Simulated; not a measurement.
## Single-point calculation of WC

System: WC (P1, 8 atoms in the cell).
Method: DFT PBE, scalar-relativistic, plane waves, PAW, no spin polarisation.

The structure derives from an entry of the Crystallography Open Database. It belongs to a series of runs on one base structure; here: all atoms moved at random (sigma 0.1 A a component). Figures and captions count atoms from 1; the log counts them from 0 in places.

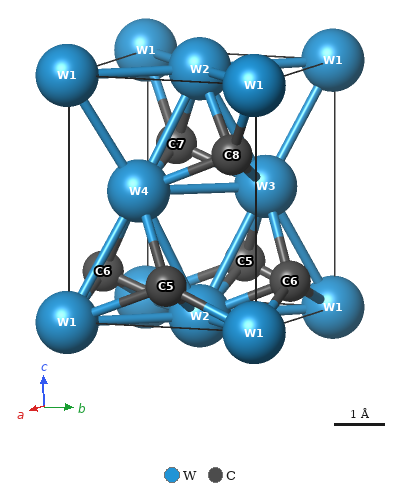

*The structure (ball-and-stick view of the cell of the calculation, seen slightly off an axis; atoms are numbered from 1 in the order of the input). An atom can appear more than once, as a periodic image.*

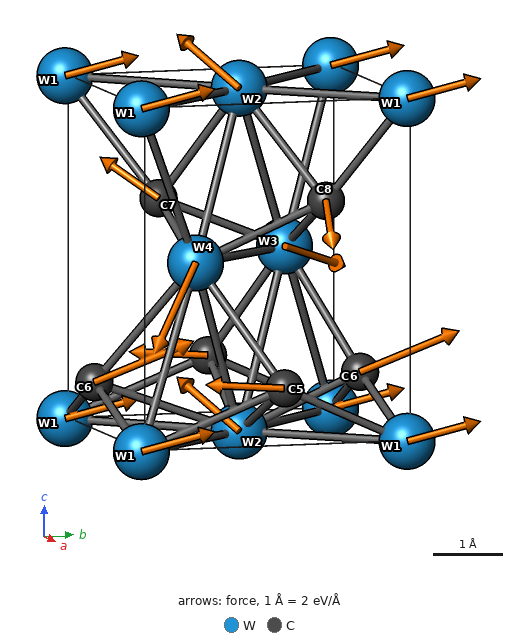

*Forces on the atoms as orange arrows (ball-and-stick view of the cell of the calculation, seen slightly off an axis; atoms are numbered from 1 in the order of the input).*

The largest act on C6 (3.36 eV/Å); W4 (3.31 eV/Å); W3 (2.86 eV/Å); W2 (2.78 eV/Å), among others. The geometry is not a stationary point of this energy.

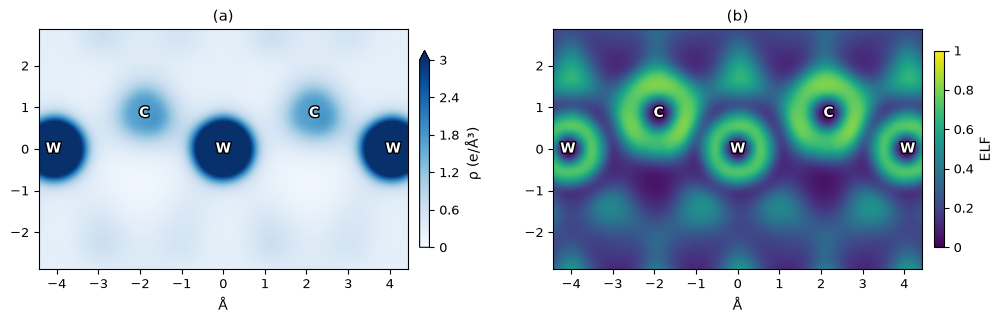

*(a) valence electron density; (b) ELF on the (100) plane of the conventional cell.*

Atoms in the plane: W and C. W–C (2.08 Å): the density is about 0.86 e/Å³ at the midpoint; the ELF is about 0.35 at the midpoint. W–C (2.08 Å): ρ is about 0.86 e/Å³ halfway; the ELF is about 0.35 at the midpoint. W–C (2.34 Å): the density is about 0.5 e/Å³ at the midpoint; the ELF is about 0.30 at the midpoint. Away from the nuclei the density in this plane falls to 0.11 e/Å³ at its lowest. The strong features right at W lie inside the PAW spheres (semicore, d or f shells) and say nothing about bonding. The fields are those of the smooth PAW valence density.

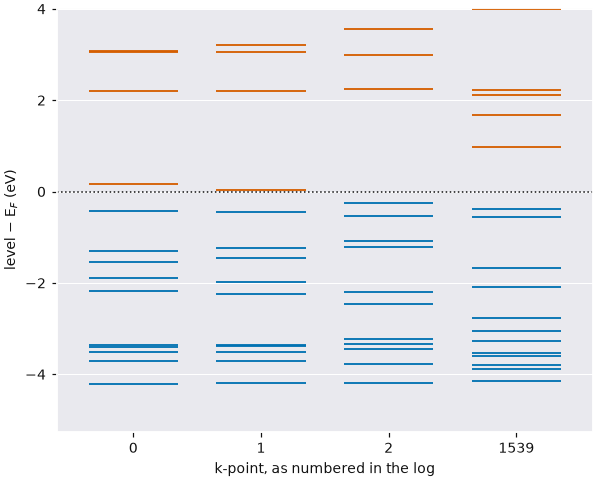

*Kohn–Sham levels near the Fermi level (dotted) at the few k-points that the log prints; levels within 0.02 eV of each other stand side by side.*

The system is metallic on the full mesh.

The input that produced these results follows, with the program's output.

**Input**
```yaml
crystal:
  lattice:
    - [-1.4608858258, 2.5303284743, -2.8470758817]
    - [1.4608858258, -2.5303284743, -2.8470758817]
    - [-4.3826574773, -2.5303284743, 0.0]
  atoms:
    - { symbol: W, position: [-0.0031633705, -0.0110817116, -0.0026922804] }
    - { symbol: W, position: [0.5156871734, 0.4957249808, -0.0042635768] }
    - { symbol: W, position: [0.258925379, 0.7399864072, 0.503282244] }
    - { symbol: W, position: [0.7448880802, 0.2653581465, 0.515026855] }
    - { symbol: C, position: [0.0105150563, 0.5238184793, 0.1670396002] }
    - { symbol: C, position: [0.4753389098, -0.0377959121, 0.1504457596] }
    - { symbol: C, position: [0.2636181446, 0.2646964708, 0.6575121889] }
    - { symbol: C, position: [0.7341906272, 0.759293139, 0.6803158763] }
basis:
  ecutwfc: 420
kpoints:
  mp_grid: { grid: [16, 16, 12] }
hamiltonian:
  xc: pbe
scf:
  occupations: { method: gaussian, width: 0.15 }
output:
  forces: true
  stress: true
  eigenvalues: true
  write_density: true
  write_potential: true
  elf: true
  volumetric_format: npy
```

Command:
```bash
dft run input.yaml --threads 2 --pin off --max-ram 5120MiB --backend cpu --events-out ev --progress --plain --runs-dir out
```

**The program's output**
```
Engine: dft, x86_64-unknown-linux-gnu
Pseudopotentials: kind: paw
Pseudopotential: W, paw, valence charge 14, recommended cutoff 420 eV (normal), W.paw
Pseudopotential: C, paw, valence charge 4, recommended cutoff 420 eV (normal), C.paw
Functional definition: PBE
  parameter kappa = 0.804
  parameter beta = 0.06672455060314922
  exchange = pbe_x(kappa = kappa, mu = beta*pi^2/3)
  correlation = pbe_c(beta = beta)
Crystal: 8 atoms, lattice volume = 84.194 Å³
Basis set: ecut = 420 eV, 1633 PW (Γ), exchange–correlation on 60×60×72 points (8 copies of the dense FFT grid, shifted against one another)
Bands: 44, of which v1, the nominal top of the filled ones, is band 36 counted from 1 (35 counted from 0)
Symmetry: 1 space group operations
Space group: P1 (ITA 1), of the structure as read, at distance tolerance 4.4e-5 Å
k-points: 1540 of 3072 (time reversal used)
Non-local potential: W, projectors of the file, l = 0: 3, l = 1: 2, l = 2: 2, l = 3: 1
Non-local potential: C, projectors of the file, l = 0: 2, l = 1: 2, l = 2: 1
PAW form: soft (Blöchl's): semilocal exchange-correlation on the pseudo side does not see the compensation charge
PAW one-centre angular grid: W, 590 points (default); XC on 64 Gauss nodes
PAW one-centre angular grid: C, 110 points (default); XC on 64 Gauss nodes
Initial density: superposition of atomic densities (neutral atoms: chi_scale 0, normalization atom), corrected by the library's trained network
Initial wavefunctions: pseudopotential atomic-orbital guess
Functional: x = pbe(κ = 0.804, μ = 0.2195149727645171), c = pbe(β = 0.06672455060314922)
SCF iter   1: F=—  HF=-42543.201472 eV  |F-HF|=—  |Δ(HF+E_count)|=         —  Δρ=8.00e-3  dr2=2.45e-2  ethr=1.77e-3  ⟨swp⟩=4.8  Hψ=260910  notcnv=0
preconditioner: auto → Kerker (q_TF=auto, 2.658 Å⁻¹)  [metal: Δε(μ)=0.004 eV  Ē_g=8.315 eV  σ=0.150 eV  W_gap=0.02  n_scr=28 (ndim 8)  ℏωp=25.6 eV  f_vac=0.000  D(μ)=1.30/eV (n_scr^D=6)]
SCF iter   2: F=—  HF=-42543.206365 eV  |F-HF|=—  |Δ(HF+E_count)|=   4.89e-3  Δρ=4.50e-3  dr2=7.18e-3  ethr=3.41e-5  ⟨swp⟩=1.1  Hψ=80251  notcnv=0
SCF iter   3: F=—  HF=-42543.209134 eV  |F-HF|=—  |Δ(HF+E_count)|=   2.77e-3  Δρ=8.04e-4  dr2=5.45e-4  ethr=9.97e-6  ⟨swp⟩=2.0  Hψ=87473  notcnv=0
SCF iter   4: F=—  HF=-42543.209109 eV  |F-HF|=—  |Δ(HF+E_count)|=   2.52e-5  Δρ=1.81e-4  dr2=3.31e-5  ethr=7.56e-7  ⟨swp⟩=2.0  Hψ=88596  notcnv=0
SCF iter   5: F=—  HF=-42543.209095 eV  |F-HF|=—  |Δ(HF+E_count)|=   1.46e-5  Δρ=4.46e-5  dr2=1.75e-6  ethr=4.60e-8  ⟨swp⟩=2.0  Hψ=92746  notcnv=0
SCF iter   6: F=—  HF=-42543.209095 eV  |F-HF|=—  |Δ(HF+E_count)|=   5.74e-8  Δρ=1.41e-5  dr2=2.55e-7  ethr=2.43e-9  ⟨swp⟩=2.0  Hψ=94777  notcnv=0
SCF iter   7: F=-42543.209095 eV  HF=-42543.209095 eV  |F-HF|=1.09e-8  |Δ(HF+E_count)|=   9.40e-9  Δρ=3.89e-6  dr2=2.14e-8  ethr=1.39e-10  ⟨swp⟩=13.5  Hψ=456036  notcnv=0
SCF 1 converged in 7 iterations: F = -42543.209095 eV  dr2 = 2.14e-8
  greatest PAW one-centre occupation: 1.000 electrons in one spin orbital (limit 2), on the W atom at site 0 (counted from 0), in its partial waves of l = 0
SCF converged after 7 iterations
Free energy (F): -42543.209095 eV
Harris-Foulkes:  -42543.209095 eV  (|F-HF|=1.09e-8)
Internal energy: -42543.194384 eV  (E = F + TS)
E sigma→0 (E₀):  -42543.201739 eV
Entropy (-TS):   -0.014711 eV (-1.839 meV/atom)
Fermi energy:    20.321280 eV
--- Per-component energies (eV) ---
  E_band       = -256.702637
  E_kinetic    = 2167.307800
  E_local      = -2745.089234  (includes V_loc(G=0)·N_el)
  E_nonlocal   = 102.944415
  E_hartree    = 971.767858
  E_xc         = -1265.675658
  E_vxc        = -1201.040972  (∫ρ·V_xc dr)
  E_paw        = -34644.784142  (= ΣΔE_a)
  E_vpaw       = -524.359963  (= ΣTr[D̂ρ^β])
  E_aug_tail   = -0.000207  (compensation charges beyond the density's cutoff)
  E_ewald      = -7129.665216
  E_smearing   = -0.014711  (= −TS)
  E_closure    = 0.000000  (closes the sum)
  Σ components = -42543.209095   (vs F -42543.209095, Δ=0.00e0)
--- Forces (eV/Å), atoms counted from 1 ---
  atom   1  W      0.12406323    -1.35647111    -1.81830925
  atom   2  W     -1.01085696    -1.09747965     2.34005347
  atom   3  W      2.07341021    -1.87383944    -0.61981562
  atom   4  W      1.04342992     3.13850999     0.19497546
  atom   5  C     -0.76980666     1.06790051     1.95386262
  atom   6  C     -0.87668713    -1.16306232    -3.02760271
  atom   7  C     -1.09824891    -0.38374833     1.86124906
  atom   8  C      0.51468330     1.66818882    -0.88442231
  max |Σ_I F_I| component: 1.30e-5 eV/Å
--- Stress (GPa, compression-positive) ---
        6.106445      -1.336605       0.405615
       -1.336606       5.235454       0.966744
        0.405615       0.966744       7.138360
  P = ⅓ Tr σ = 6.1601 GPa (61.601 kbar)
--- Band table (eV; the first three rows and the last of 1540) ---
  k-point 0: bands = ["-53.7121", "-53.6459", "-53.5598", "-53.5412", "-18.4149", "-18.2780", "-18.2636", "-18.1967", "-18.1249", "-17.8968", "-17.8252", "-17.7713", "-17.7074", "-17.6081", "-17.5920", "-17.5818", "5.8811", "8.9925", "9.1289", "9.3920", "13.2958", "13.9345", "14.0947", "14.4080", "14.6254", "16.1143", "16.6163", "16.8025", "16.9104", "16.9711", "18.1523", "18.4215", "18.7777", "19.0123", "19.8947", "20.4842", "22.5186", "23.3732", "23.3969", "24.5116", "24.8297", "25.0481", "25.1309", "25.2826"]
  k-point 1: bands = ["-53.7116", "-53.6462", "-53.5598", "-53.5414", "-18.4038", "-18.2778", "-18.2639", "-18.2064", "-18.1377", "-17.8836", "-17.8156", "-17.7671", "-17.7057", "-17.6174", "-17.5947", "-17.5872", "5.9254", "8.9475", "9.0825", "9.3786", "13.3340", "13.9986", "14.1628", "14.3556", "14.5946", "16.1230", "16.6141", "16.8199", "16.9426", "16.9669", "18.0747", "18.3464", "18.8774", "19.0829", "19.8655", "20.3502", "22.5284", "23.3670", "23.5338", "24.5057", "24.6935", "25.0120", "25.1225", "25.2562"]
  k-point 2: bands = ["-53.7103", "-53.6471", "-53.5598", "-53.5419", "-18.3728", "-18.2772", "-18.2646", "-18.2291", "-18.1666", "-17.8536", "-17.7933", "-17.7543", "-17.7011", "-17.6505", "-17.6034", "-17.5955", "6.0560", "8.7718", "9.0061", "9.3402", "13.4371", "14.1734", "14.2027", "14.3853", "14.5280", "16.1258", "16.5546", "16.8679", "16.9927", "17.0865", "17.8501", "18.1240", "19.1169", "19.2447", "19.7909", "20.0682", "22.5592", "23.3186", "23.8860", "24.3621", "24.4929", "24.9337", "25.0618", "25.2310"]
  k-point 1539: bands = ["-53.6947", "-53.6397", "-53.5686", "-53.5550", "-18.4346", "-18.3853", "-18.3702", "-18.3360", "-17.9921", "-17.8649", "-17.8012", "-17.7803", "-17.6319", "-17.6086", "-17.5928", "-17.5758", "8.9525", "9.2427", "9.3709", "9.6777", "12.9250", "13.1252", "13.3596", "13.6154", "16.1674", "16.4443", "16.5256", "16.7183", "16.7972", "17.0532", "17.2657", "17.5613", "18.2246", "18.6555", "19.7718", "19.9512", "21.2994", "21.9922", "22.4266", "22.5396", "24.3245", "24.6235", "24.8449", "24.8667"]
```

**Key numbers**

```csv
quantity,value
outcome,converged
space group (tolerance 0.01 Å),P1 (1)
electrons treated,72
free energy,−42543.2091 eV
Fermi energy,20.321 eV
gap on the k-point mesh,none (metallic)
pressure,6.16 GPa
largest force (length of the vector),3.360 eV/Å
hardware,"2 threads of AMD EPYC (Zen 5), 32 GiB of memory available, shared host"
wall time,1.7 min (CPU time 3.3 min)
peak memory,3.6 GiB
```

**Notes**

Spin–orbit coupling is left out, which matters for W. The cell is under a pressure of 6.2 GPa at this level, so it is not at its volume of zero pressure.
